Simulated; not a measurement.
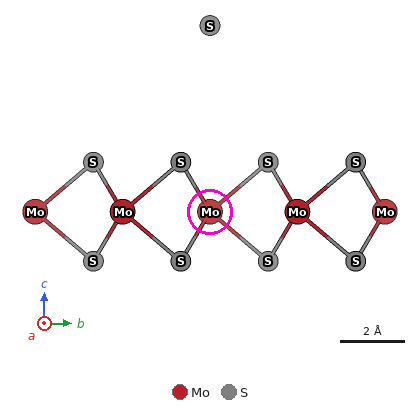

Perfect MoS2. A ball-and-stick model of the atoms within 6.0 Å of one point, in a slice 3.4 Å thick across the line of sight, seen along the a axis.

All numbers below come from an electronic-structure code, DFT PBE, scalar-relativistic, plane waves, PAW. Set-up: plane-wave cutoff 420 eV; k-point mesh 2 × 2 × 2; occupations gaussian; smearing width 0.01 eV; mesh shifted by (0.5, 0.5, 0.5); collinear spin. The cell is small and the k-mesh coarse, so the numbers are rough. The axes drawn are those of the host's conventional cell.

A molybdenum atom is replaced by rhenium at the ringed place, in charge state 0. The supercell has 39 sites, and the atoms are relaxed at the host's cell.

### How do the neighbours respond?

In the host the Mo atom has 6 S at 2.41 Å; the Re atom ends with 6 S at 2.39 Å. Of the host's atoms, a sulfur atom moves furthest from its site, by 0.03 Å. Relaxing the atoms from the host's sites lowers the energy by 0.04 eV. At a tolerance of 0.02 Å the relaxed supercell has space group R3.

The relaxed defect, seen from the same direction:

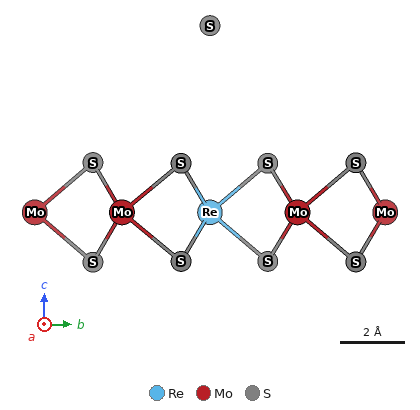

Wall-clock times with 39 atoms in the input, where recorded: PBE single point, 65 s; PBE relaxation, 8.8 min. They ran on 4 threads of AMD EPYC (Zen 3). Each time covers all that its run computed. The machines were shared, so the times are rough. The program was a development build.
